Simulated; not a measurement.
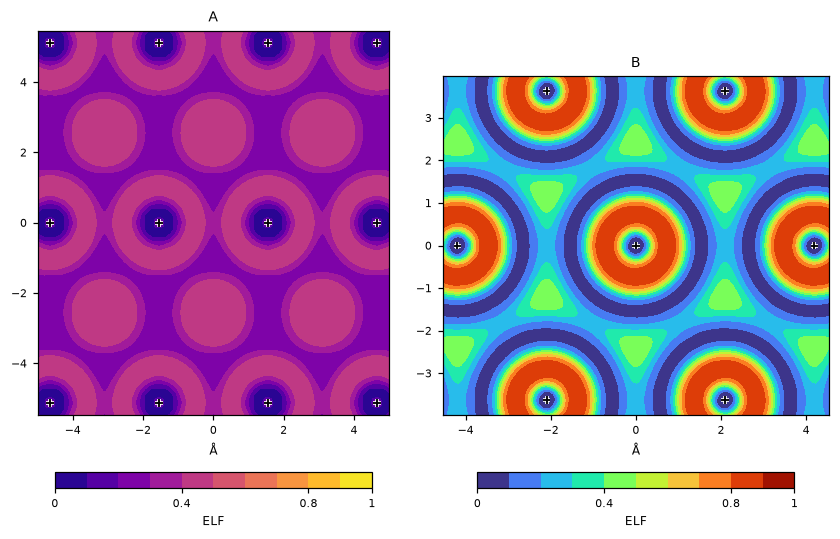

The ELF of 2 systems, each on a plane through atoms (crosses mark nuclei in the plane).

Method: DFT PBE+D3(BJ), scalar-relativistic, plane waves, PAW.

System 1: Sr, the (001) plane of the conventional cell. Space group P6₃/mmc; a cell that goes back to a database of computed crystals (as listed there, or changed since), not necessarily the ambient phase.

```cif
data_structure
_symmetry_space_group_name_H-M 'P 1'
_symmetry_Int_Tables_number 1
_cell_length_a 4.1920
_cell_length_b 4.1920
_cell_length_c 13.7385
_cell_angle_alpha 90.000
_cell_angle_beta 90.000
_cell_angle_gamma 120.000
_cell_volume 209.08
loop_
_atom_site_label
_atom_site_type_symbol
_atom_site_fract_x
_atom_site_fract_y
_atom_site_fract_z
_atom_site_occupancy
Sr1 Sr 0.00000 0.00000 0.00000 1
Sr2 Sr 0.33333 0.66667 0.25000 1
Sr3 Sr 0.00000 0.00000 0.50000 1
Sr4 Sr 0.66667 0.33333 0.75000 1
```

System 2: Ge, the (100) plane of the conventional cell. Space group P6₃/mmc; a cell that goes back to a database of computed crystals (as listed there, or changed since), not necessarily the ambient phase.

```
CELL_PARAMETERS angstrom
3.09795 0.00000 0.00000
-1.54897 2.68290 0.00000
0.00000 0.00000 10.23729
ATOMIC_POSITIONS crystal
Ge 0.00000 0.00000 0.00000
Ge 0.33333 0.66667 0.25000
Ge 0.00000 0.00000 0.50000
Ge 0.66667 0.33333 0.75000
```

Q: Match each panel to its system.

A: Panel A is system 2, Ge: the plane holds Ge. Ge–Ge (3.10 Å): the ELF is about 0.30 at the midpoint. Panel B is system 1, Sr: the plane holds Sr. Sr–Sr (4.19 Å): the ELF is about 0.25 at the midpoint: no localised pair shows between them.

Timing: of two timed runs behind this (PBE+D3(BJ) cell relaxation; inputs of 4 atoms), the shorter took 62 s of wall time and the longer 2 min, on one thread of Arm Neoverse V1. Launch command: `dft run input.yaml --threads 1 --pin off --max-ram 2560MiB --backend cpu --events-out ev --progress --plain --runs-dir out`. The hosts were shared, so the times are rough. The program was a development build.
